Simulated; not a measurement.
Run report: MgTe, geometry relaxation

System: MgTe (F-43m, 2 atoms in the cell).
Method: DFT PBEsol, scalar-relativistic, plane waves, PAW, no spin polarisation.

The structure was made by swapping elements on the sites of another compound; it need not be a known phase. It belongs to a series of runs on one base structure; here: Be -> Mg on all its sites, cell and atoms relaxed. Figures and captions count atoms from 1; the log counts them from 0 in places.

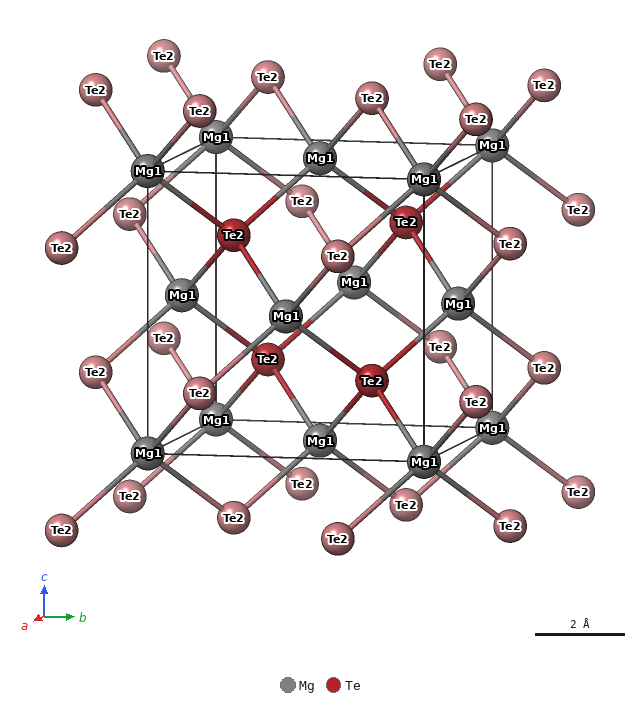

**Figure 1.** The input geometry (ball-and-stick view of the cell 4 times as large as that of the calculation, set on its symmetry axes, seen slightly off an axis; neighbours outside the cell are drawn fainter; atoms are numbered from 1 in the order of the input). Near neighbours in the crystal (not all of them lie inside the picture): Mg has 4 Te at 2.79 Å; Te has 4 Mg at 2.79 Å.

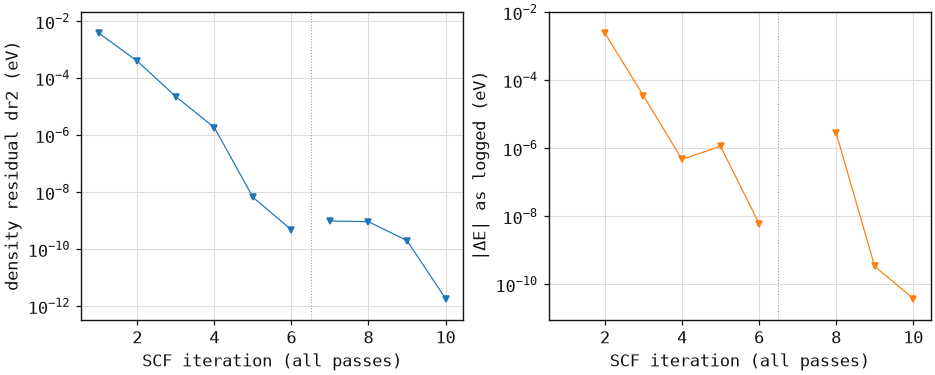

**Figure 2.** Convergence of the self-consistent field: density residual dr2 and size of the energy change against the SCF iteration. The dotted lines part the SCF passes of the relaxation: geometry steps, rejected trials and re-solves on a re-selected basis. The passes take 6 and 4 iterations.

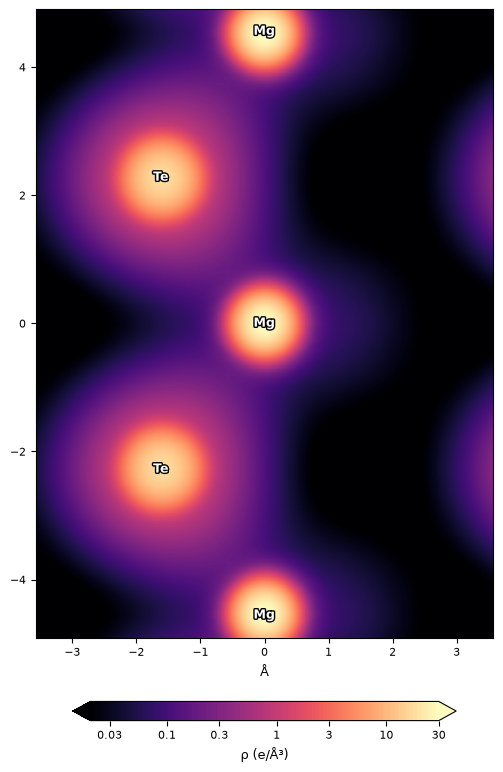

**Figure 3.** Valence charge density (pseudo) on the (101) plane of the conventional cell. The section cuts through Mg and Te sites. Mg–Te (2.79 Å): ρ is about 0.31 e/Å³ halfway. Away from the nuclei the density in this plane falls to 0.008 e/Å³ at its lowest. The fields are those of the smooth PAW valence density.

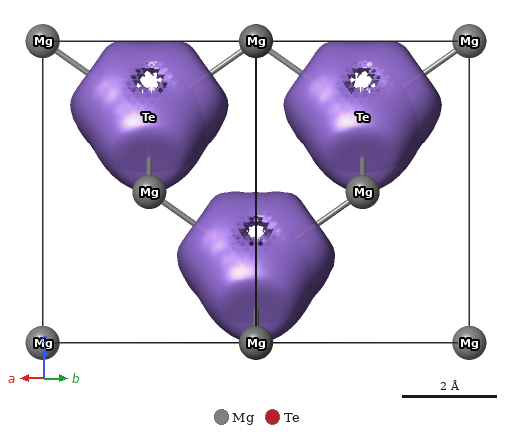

**Figure 4.** Isosurface of the ELF at 0.65 (purple), seen along [110]. Core shells and regions of very low density are left out. Sticks mark near contacts. The outline is the cell set on symmetry axes. Along the contacts the grid gives the following. Mg–Te (2.79 Å): the ELF is about 0.85 at the midpoint.

The input and output of the run follow.

Input
```yaml
crystal:
  lattice:
    - [0.0, 3.2221712769, 3.2221712769]
    - [3.2221712769, 0.0, 3.2221712769]
    - [3.2221712769, 3.2221712769, 0.0]
  atoms:
    - { symbol: Mg, position: [0.0, 0.0, 0.0] }
    - { symbol: Te, position: [0.75, 0.75, 0.75] }
basis:
  ecutwfc: 420
kpoints:
  mp_grid: { grid: [8, 8, 8] }
hamiltonian:
  xc: pbesol
scf:
  occupations: { method: gaussian, width: 0.02 }
output:
  forces: true
  stress: true
  eigenvalues: true
  write_density: true
  write_potential: true
  elf: true
  volumetric_format: npy
relax:
  adjacent_minimum: "off"
  f_tol: 0.01
  max_steps: 60
  cell: { stress_tol: 0.1 }
```

Command:
```bash
dft run input.yaml --threads 1 --pin off --max-ram 2560MiB --backend cpu --events-out ev --progress --plain --runs-dir out
```

The program's output
```
Engine: dft, x86_64-unknown-linux-gnu
Pseudopotentials: kind: paw
Pseudopotential: Mg, paw, valence charge 10, recommended cutoff 420 eV (normal), Mg.paw
Pseudopotential: Te, paw, valence charge 16, recommended cutoff 420 eV (normal), Te.paw
Functional definition: PBEsol
  exchange = pbesol_x
  correlation = pbesol_c
Crystal: 2 atoms, lattice volume = 66.908 Å³
Basis set: ecut = 420 eV, 1291 PW (Γ), exchange–correlation on 64×64×64 points (8 copies of the dense FFT grid, shifted against one another)
Bands: 17, of which v1, the nominal top of the filled ones, is band 13 counted from 1 (12 counted from 0)
Symmetry: 24 space group operations
Space group: F-43m (ITA 216), of the structure as read, at distance tolerance 4.1e-5 Å
k-points: 29 of 512 (time reversal used)
Non-local potential: Mg, projectors of the file, l = 0: 3, l = 1: 2, l = 2: 1
Non-local potential: Te, projectors of the file, l = 0: 2, l = 1: 2, l = 2: 2, l = 3: 2
PAW form: soft (Blöchl's): semilocal exchange-correlation on the pseudo side does not see the compensation charge
PAW frozen core: Mg, regenerated for the run's functional, and the local potential with it (the file was generated under x = pbe(κ = 0.804, μ = 0.2195149727645171), c = pbe(β = 0.06672455060314922))
PAW frozen core: Te, regenerated for the run's functional, and the local potential with it (the file was generated under x = pbe(κ = 0.804, μ = 0.2195149727645171), c = pbe(β = 0.06672455060314922))
PAW one-centre angular grid: Mg, 110 points (default); XC on 64 Gauss nodes
PAW one-centre angular grid: Te, 590 points (default); XC on 64 Gauss nodes
Initial density: superposition of atomic densities (neutral atoms: chi_scale 0, normalization atom), corrected by the library's trained network
Initial wavefunctions: pseudopotential atomic-orbital guess
Functional: x = pbesol(κ = 0.804, μ = 0.12345679012345678), c = pbesol(β = 0.046)
SCF iter   1: F=—  HF=-8815.216074 eV  |F-HF|=—  |Δ(HF+E_count)|=         —  Δρ=2.09e-3  dr2=3.82e-3  ethr=1.77e-3  ⟨swp⟩=6.0  Hψ=2693  notcnv=0
preconditioner: auto → none  [insulator: Δε(μ)=2.333 eV  Ē_g=9.122 eV  σ=0.020 eV  W_gap=1.00  n_scr=14 (ndim 8)  ℏωp=12.8 eV  f_vac=0.112  D(μ)=0.00/eV (n_scr^D=0)  ε∞_Penn≈3.0]
SCF iter   2: F=—  HF=-8815.213658 eV  |F-HF|=—  |Δ(HF+E_count)|=   2.42e-3  Δρ=9.16e-4  dr2=3.97e-4  ethr=1.47e-5  ⟨swp⟩=2.0  Hψ=1093  notcnv=0
SCF iter   3: F=—  HF=-8815.213692 eV  |F-HF|=—  |Δ(HF+E_count)|=   3.46e-5  Δρ=2.22e-4  dr2=2.26e-5  ethr=1.53e-6  ⟨swp⟩=2.0  Hψ=877  notcnv=0
SCF iter   4: F=—  HF=-8815.213692 eV  |F-HF|=—  |Δ(HF+E_count)|=   4.71e-7  Δρ=6.41e-5  dr2=1.85e-6  ethr=8.68e-8  ⟨swp⟩=2.3  Hψ=831  notcnv=0
iter 5 did not close the SCF: its close was put off for the readings that it lacked (scf_convergence_deferred on its scf_iter line)
SCF iter   5: F=-8815.213693 eV  HF=-8815.213693 eV  |F-HF|=5.34e-9  |Δ(HF+E_count)|=   1.14e-6  Δρ=3.86e-6  dr2=6.62e-9  ethr=7.12e-9  ⟨swp⟩=2.0  Hψ=609  notcnv=0
SCF iter   6: F=-8815.213693 eV  HF=-8815.213693 eV  |F-HF|=2.16e-10  |Δ(HF+E_count)|=   6.10e-9  Δρ=8.65e-7  dr2=4.77e-10  ethr=2.55e-11  ⟨swp⟩=6.4  Hψ=3084  notcnv=0
SCF 1 converged in 6 iterations: F = -8815.213693 eV  dr2 = 4.77e-10
  greatest PAW one-centre occupation: 1.000 electrons in one spin orbital (limit 2), on the Mg atom at site 0 (counted from 0), in its partial waves of l = 0
relax step   1: F+E_penalty+E_count = -8815.21369303 eV  Δ(F+E_penalty+E_count) = +0.000e0 eV  max|allowed force component| = 6.382e-17 eV/Å  Δτ_max = 0.0000 Å  P = -0.094 GPa  Ω = 66.908 Å³  (6 SCF iters, dr2 threshold 1.00e-7 eV, accepted)
Initial density: handed on by an earlier stage of this run
Initial wavefunctions: pseudopotential atomic-orbital guess (no wavefunctions were taken with the density)
iter 1 solved again at ethr=3.20e-7 eV; its pass at ethr=3.10e-3 eV (dr2=8.32e-5 eV) is discarded
SCF iter   1: F=—  HF=-8815.213696 eV  |F-HF|=—  |Δ(HF+E_count)|=         —  Δρ=1.49e-6  dr2=9.69e-10  ethr=3.20e-7  ⟨swp⟩=3.5  Hψ=4064  notcnv=0
eigensolver tolerance schedule: the retry pair's looser diagonalisation over-reported the residual by 85848.44 of it (diagonalisation noise at an unbounded share of the residual, at the tolerance the schedule requests for it); recorded, not acted on — ethr = c·dr2/N_el stays at c = 1.0e-1
preconditioner: auto → none  [insulator: Δε(μ)=2.337 eV  Ē_g=9.136 eV  σ=0.020 eV  W_gap=1.00  n_scr=14 (ndim 8)  ℏωp=12.8 eV  f_vac=0.097  D(μ)=0.00/eV (n_scr^D=0)  ε∞_Penn≈3.0]
SCF iter   2: F=—  HF=-8815.213693 eV  |F-HF|=—  |Δ(HF+E_count)|=   2.81e-6  Δρ=8.62e-7  dr2=9.19e-10  ethr=3.73e-12  ⟨swp⟩=4.0  Hψ=1324  notcnv=0
SCF iter   3: F=—  HF=-8815.213693 eV  |F-HF|=—  |Δ(HF+E_count)|=  3.38e-10  Δρ=4.22e-7  dr2=1.98e-10  ethr=3.53e-12  ⟨swp⟩=2.6  Hψ=747  notcnv=0
SCF iter   4: F=-8815.213693 eV  HF=-8815.213693 eV  |F-HF|=9.09e-12  |Δ(HF+E_count)|=  3.82e-11  Δρ=5.79e-8  dr2=1.84e-12  ethr=1.00e-12  ⟨swp⟩=5.3  Hψ=2678  notcnv=0
SCF 2 converged in 4 iterations: F = -8815.213693 eV  dr2 = 1.84e-12
relax step   2: F+E_penalty+E_count = -8815.21369303 eV  Δ(F+E_penalty+E_count) = -2.492e-10 eV  max|allowed force component| = 8.262e-17 eV/Å  Δτ_max = 0.0000 Å  P = -0.094 GPa  Ω = 66.908 Å³  stress off target by 9.41e-2 GPa  SCF on the basis re-selected at this cell (its energy is not comparable with the rows above)  (4 SCF iters)
basis re-selected at this cell: Δ(F+E_penalty+E_count) = -2.492e-10 eV, ΔP = +0.000 GPa vs the last step (what re-selecting the basis moved, of the pressure what is left beyond the Pulay correction that the steps carried, after the strain that the cell walked since its last selection, with what the two solves' SCF thresholds leave and, on support functions, any second-order correction that the steps lacked; it is no measure of the basis error at this ecutwfc). This SCF's stress stands 9.41e-2 GPa from its target on what of the cell is left free (relax.cell.stress_tol is 1.00e-1 GPa) and its largest allowed force component is 8.26e-17 eV/Å (relax.f_tol is 1.00e-2 eV/Å): within both
SCF converged after 4 iterations
Free energy (F): -8815.213693 eV
Harris-Foulkes:  -8815.213693 eV  (|F-HF|=9.09e-12)
Internal energy: -8815.213693 eV  (E = F + TS)
E sigma→0 (E₀):  -8815.213693 eV
Fermi energy:    5.456599 eV
--- Per-component energies (eV) ---
  E_band       = -666.529957
  E_kinetic    = 256.799288
  E_local      = -3302.336796  (includes V_loc(G=0)·N_el)
  E_nonlocal   = -211.019762
  E_hartree    = 1570.070511
  E_xc         = -151.975247
  E_vxc        = -141.324488  (∫ρ·V_xc dr)
  E_paw        = -4866.924258  (= ΣΔE_a)
  E_vpaw       = -408.789028  (= ΣTr[D̂ρ^β])
  E_aug_tail   = -0.000204  (compensation charges beyond the density's cutoff)
  E_ewald      = -2110.260902
  E_core_change = 0.433677  (= ΣΔE_core)
  E_smearing   = -0.000000  (= −TS)
  E_closure    = 0.000000  (closes the sum)
  Σ components = -8815.213693   (vs F -8815.213693, Δ=0.00e0)
--- Forces (eV/Å), atoms counted from 1 ---
  atom   1  Mg    -0.00000000     0.00000000     0.00000000
  atom   2  Te    -0.00000000     0.00000000     0.00000000
  max |Σ_I F_I| component: 1.68e-16 eV/Å
--- Stress (GPa, compression-positive) ---
       -0.094084       0.000000      -0.000000
       -0.000000      -0.094084       0.000000
        0.000000       0.000000      -0.094084
  P = ⅓ Tr σ = -0.0941 GPa (-0.941 kbar)
--- Band table (eV; the first three rows and the last of 29) ---
  k-point 0: bands = ["-70.4077", "-37.3495", "-37.3495", "-37.3495", "-30.7519", "-30.7519", "-30.7519", "-30.7435", "-30.7435", "-5.9640", "4.2882", "4.2882", "4.2882", "6.6248", "9.7383", "9.7383", "9.7383"]
  k-point 1: bands = ["-70.4077", "-37.3495", "-37.3495", "-37.3495", "-30.7520", "-30.7519", "-30.7519", "-30.7435", "-30.7435", "-5.8880", "3.4894", "4.2165", "4.2165", "7.2906", "9.6677", "9.9084", "9.9084"]
  k-point 2: bands = ["-70.4077", "-37.3495", "-37.3495", "-37.3495", "-30.7521", "-30.7518", "-30.7518", "-30.7434", "-30.7434", "-5.6903", "2.2759", "4.0592", "4.0592", "7.6892", "10.0639", "10.0639", "10.3326"]
  k-point 28: bands = ["-70.4077", "-37.3496", "-37.3495", "-37.3495", "-30.7522", "-30.7518", "-30.7513", "-30.7435", "-30.7432", "-5.1543", "1.5781", "2.3703", "2.8072", "8.7602", "9.9445", "10.4271", "10.6235"]
--- Relaxed structure (1 steps of the walk, 1 accepted, 1 SCFs on fresh bases) ---
  F+E_penalty+E_count = -8815.21369303 eV   max|allowed force component| = 8.262e-17 eV/Å   (the final SCF, on the basis selected at the relaxed cell)
  cell:  # Å, volume = 66.9077 Å³
    - [0.0, 3.2221712769, 3.2221712769]
    - [3.2221712769, 0.0, 3.2221712769]
    - [3.2221712769, 3.2221712769, 0.0]
  atoms:
    - { symbol: Mg, position: [0.0, 0.0, 0.0] }
    - { symbol: Te, position: [0.75, 0.75, 0.75] }
```

Trajectory as extended XYZ (Å, eV, eV/Å), 2 frames, from step=1 to step=2
```
2
Lattice="0.0000 3.2222 3.2222 3.2222 0.0000 3.2222 3.2222 3.2222 0.0000" Properties=species:S:1:pos:R:3:forces:R:3 step=1 energy=-8815.21369 pressure_GPa=-0.09
Mg    0.0000    0.0000    0.0000    0.0000   0.0000   0.0000
Te    4.8333    4.8333    4.8333    0.0000   0.0000   0.0000
2
Lattice="0.0000 3.2222 3.2222 3.2222 0.0000 3.2222 3.2222 3.2222 0.0000" Properties=species:S:1:pos:R:3:forces:R:3 step=2 energy=-8815.21369 pressure_GPa=-0.09
Mg    0.0000    0.0000    0.0000    0.0000   0.0000   0.0000
Te    4.8333    4.8333    4.8333    0.0000   0.0000   0.0000
```

Key numbers

```tsv
quantity	value
outcome	converged
space group (tolerance 0.01 Å)	F-43m (216)
electrons treated	26
free energy	−8815.2137 eV
Fermi energy	5.457 eV
gap on the k-point mesh	2.34 eV
pressure	−0.09 GPa
final volume	66.91 Å³
largest force (length of the vector) at the end	under 0.001 eV/Å
final cell	a = 4.557 Å, b = 4.557 Å, c = 4.557 Å, α = 60.00°, β = 60.00°, γ = 60.00°
hardware	1 thread of Intel Xeon (Granite Rapids), 192 GiB of memory available, shared host
wall time	4.9 s
peak memory	0.42 GiB
```
